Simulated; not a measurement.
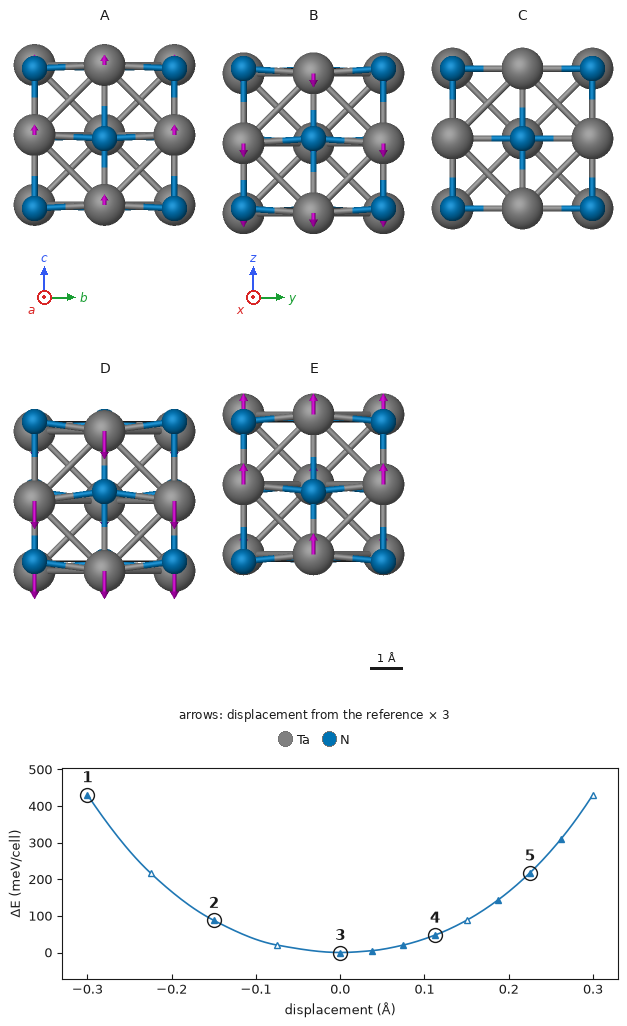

A scan of solid TaN (Fm-3m): the whole Ta sublattice is shifted rigidly, along Cartesian [0 0 1], all else fixed. The frames are shuffled; the numbered points of the plot belong to them. Hollow markers are points alike by symmetry, not computed again. Style: ball-and-stick. Shown: the conventional cell (4 times the calculation's cell), along the a axis. Purple arrows: displacements from the reference. Lengths and directions refer to the drawn axes.

The calculation used an electronic-structure code, DFT PBE, scalar-relativistic, plane waves, PAW. Settings: plane-wave cutoff 420 eV; k-point mesh 24 × 24 × 24; occupations gaussian; smearing width 0.15 eV; no spin polarisation. Energies (free energies at the smearing named) are counted from the relaxed crystal.

Question: Which frame belongs to which numbered point?

Answer: Point 1 is frame D (the displacement −0.30 Å, 431 meV/cell); 2 is frame B (the displacement −0.15 Å, 88 meV/cell); 3 is frame C (the displacement 0.00 Å, 0 meV/cell); 4 is frame A (the displacement 0.1125 Å, 47 meV/cell); 5 is frame E (the displacement 0.225 Å, 217 meV/cell). The lowest computed point lies at the displacement 0.00 Å (0 meV/cell). At the ends of the scan the energy is 431 meV/cell (−0.30 Å) and 431 meV/cell (0.30 Å). A fit over the points gives a curvature at zero of about 7.2 eV/Å² per cell. The well is symmetric. At the highest point the shortest interatomic distance is 1.91 Å, against 2.21 Å in the reference. The distortion takes the space group from Fm-3m to I4mm.

Timing: 9 of the runs behind this (PBE single point; inputs of 2 atoms) took 3 to 12 s of wall time each (median 8.4 s), on one thread of AMD EPYC 9R45 (Zen 5). Launch command: `dft run input.yaml --threads 1 --pin off --max-ram 2560MiB --backend cpu --events-out ev --progress --plain --runs-dir out`. The hosts were shared with other jobs. The program was a development build.
